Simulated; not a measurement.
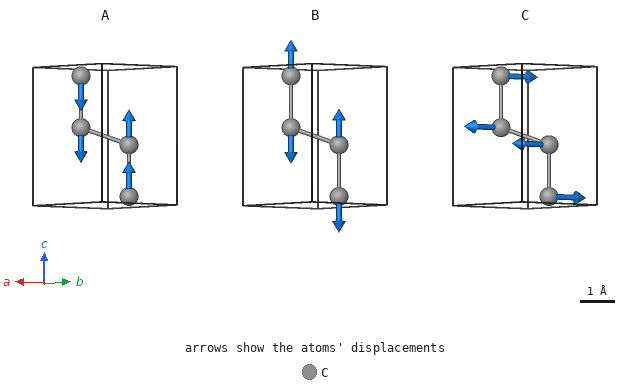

Modes of solid C relaxed at 18 GPa, space group P6₃/mmc (No. 194), at the zone centre (one member of each degenerate set). The blue arrows are the displacements of the atoms (eigenvector over the root of the mass), of arbitrary overall length and sign. Style: ball-and-stick. Shown: the cell of the calculation, from a free direction.

The calculation used DFT PBE, scalar-relativistic, plane waves, PAW.

Frequencies are those without the non-analytic (LO–TO) term.

Question: Give the symmetry species and the selection rules of each.

Answer: A is B₁g, silent by symmetry (neither infrared- nor Raman-active) (1266 cm⁻¹). B is A₁g, Raman-active by symmetry (1317 cm⁻¹). C is E₂u, silent by symmetry (neither infrared- nor Raman-active) (531 cm⁻¹). The crystal has a centre of inversion, so no mode is both.

Run time: the PBE phonon run behind this took 20 s of wall time on one thread of AMD EPYC 9R45 (Zen 5), with a peak memory of 0.66 GiB. The host was shared with other jobs. The program was a development build.
